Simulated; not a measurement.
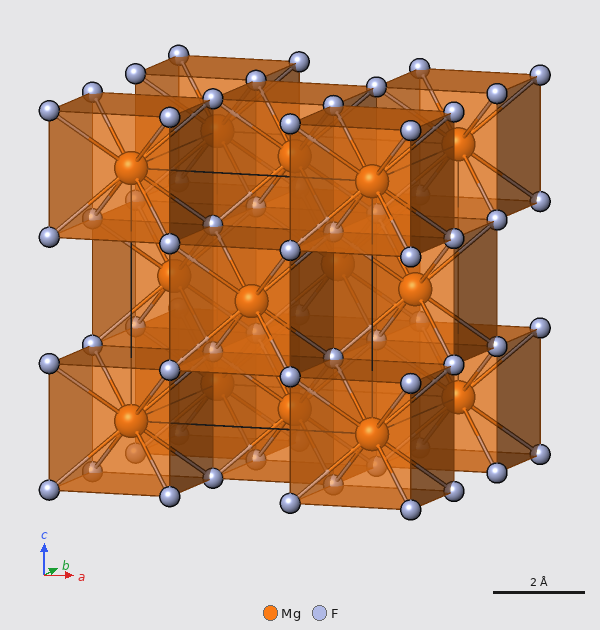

The starting point is a symmetric starting cell of MgF2 (made from another compound by putting Mg in place of Hg). The picture is a polyhedral view of the conventional cell (4 times the calculation's cell), seen slightly off an axis. Lengths and directions refer to the drawn axes.

Method: DFT PBEsol, scalar-relativistic, plane waves, PAW. Settings: plane-wave cutoff 420 eV; k-point mesh 8 × 8 × 8; occupations gaussian; smearing width 0.02 eV; no spin polarisation.

Change: All lengths are scaled by +3.2 % (volume +9.9 %), the atoms keeping their fractional coordinates. No relaxation follows. The starting cell wasn't computed here and needn't be at equilibrium, so the pressure needn't be due to the change alone.

> What does the calculation give for the changed structure?

The pressure is −19.4 GPa (not all of it need come from the change, since the unchanged cell can be under pressure at this level too). All forces vanish by symmetry. Among the bonded contacts that change: F–Mg 2.452 → 2.530 Å. The space group stays Fm-3m (No. 225).

The changed structure in the same view:

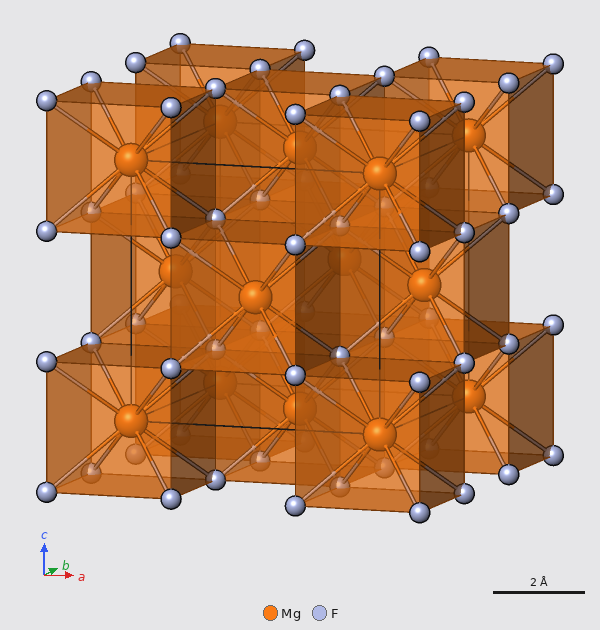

Cost: the PBEsol single point behind this (3 atoms in its input) needed 2.5 s of wall time on one thread (processor not recorded). Command: `dft run input.yaml --threads 1 --pin off --max-ram 1331MiB --backend cpu --events-out ev --progress --plain --runs-dir out`. The program was a development build.
